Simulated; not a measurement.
System: HfS₃ (a slab or sheet, periodic in two directions).

Structure:
```xyz
8
Lattice="3.5813 0.0000 0.0000 0.0000 5.0696 0.0000 0.0000 0.0000 37.7979" Properties=species:S:1:pos:R:3 pbc="T T T"
S     0.8953    3.1957   15.9613
S     0.8953    1.0969   15.9613
Hf    2.6860    2.1463   17.5174
S     2.6860    4.6811   18.4182
S     0.8953    2.1464   19.3797
Hf    0.8953    4.6812   20.2805
S     2.6860    0.6610   21.8366
S     2.6860    3.6318   21.8366
```

Calculation: a free-standing sheet under strain in its plane, atoms relaxed at each strain, energy counts from the given unstrained cell, the sheet is isolated along c, plane waves with PAW datasets, Γ-centred k mesh. Level: PBE with D3(BJ), no spin polarisation.

| setting | value |
| --- | --- |
| wave cutoff | 420 eV |
| k mesh | 8×6×1 |
| occupations | Gaussian |
| smearing width | 0.02 eV |
| boundary | isolated |
| strain kind | along y |

Predict the energy change against strain. The strain takes the values −2, 0, 2, 5 %.

The energy rises on both sides of the starting structure, which is therefore the lowest of these points. The energy change is 25 meV/cell at strain −2 % and 119 meV/cell at 5 %; the lowest computed point is at strain 0 % (0 meV/cell), and no other minimum shows among the points.

```csv
strain (%),energy change (meV/cell)
-2,25
0,0
2,21
5,119
```

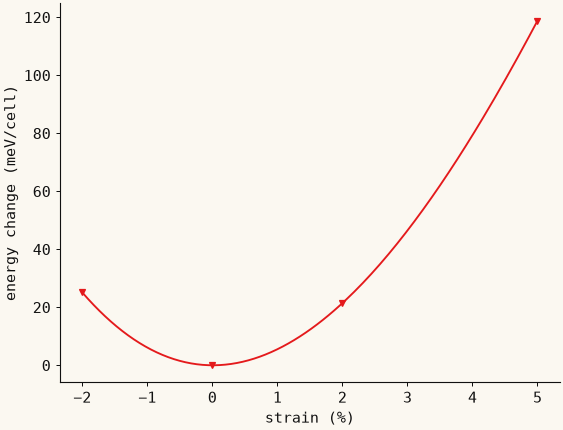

Note: xc potential rough in thin density.

Wall-clock times with 8 atoms in the input: PBE+D3(BJ) relaxation (3 runs), 2.2 to 2.8 min each; PBE+D3(BJ) cell relaxation, 3 min. They ran on 2 threads of Intel Xeon Platinum 8488C (Sapphire Rapids). Launch command: `dft run input.yaml --threads 2 --pin off --max-ram 5120MiB --backend cpu --events-out ev --progress --plain --runs-dir out`. The times give a sense of scale, and aren't a controlled comparison. The hosts were shared with other jobs. The program was a development build.
